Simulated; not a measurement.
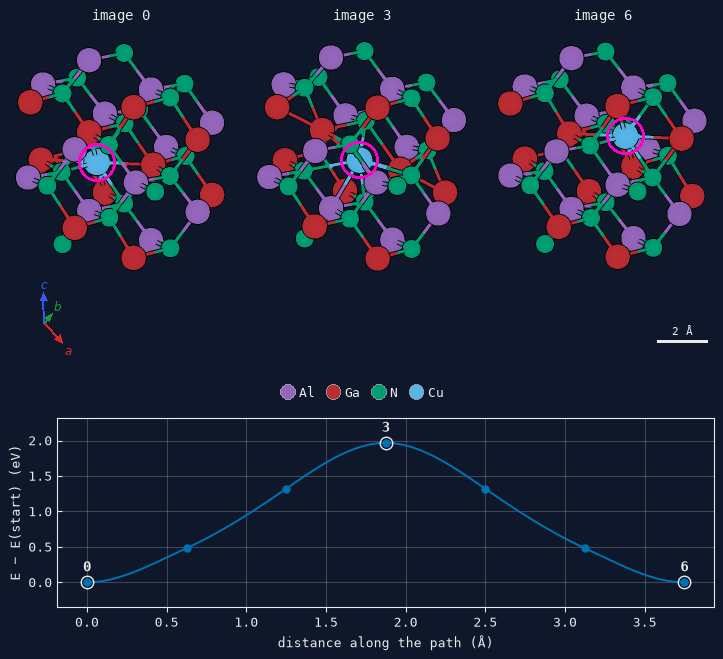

A nudged-elastic-band calculation for a defect cell of composition Al₄Ga₄CuN₈ (17 atoms in the cell). Images are numbered from 0 (start) to 6 (end). The picture is a ball-and-stick view of the atoms within 4.6 Å of the middle of the path, seen slightly off an axis. The moving atom is ringed, with any periodic copies. Bonds to atoms that aren't drawn are left out.

Level of theory: DFT PBE, scalar-relativistic, plane waves, PAW. Run with plane-wave cutoff 420 eV; k-point mesh 3 × 3 × 3; Gaussian smearing 0.02 eV; 5 movable images; climbing image.

> What happens along the path, and what is the barrier?

The barrier is about 1.97 eV in both directions, with image 3 at the top; the ends have the same energy. The Cu atom travels furthest, 3.17 Å from end to end, along [1 0 1], on a path that bends up to 0.52 Å away from the straight line. At the highest image its nearest neighbour (N) is 1.87 Å away, against 2.02 Å at the start, and the surrounding atoms stand up to 0.36 Å off the mean of their end positions. The band is converged.

Limits of the set-up: the cell has an odd number of electrons but was run without spin polarisation; the periodic images lie only 6.3 Å apart, so the values are limited by the cell's size.

Cost: 5.8 min on 4 threads of Arm Neoverse V2, with other jobs on the host, peak memory 1.5 GiB.
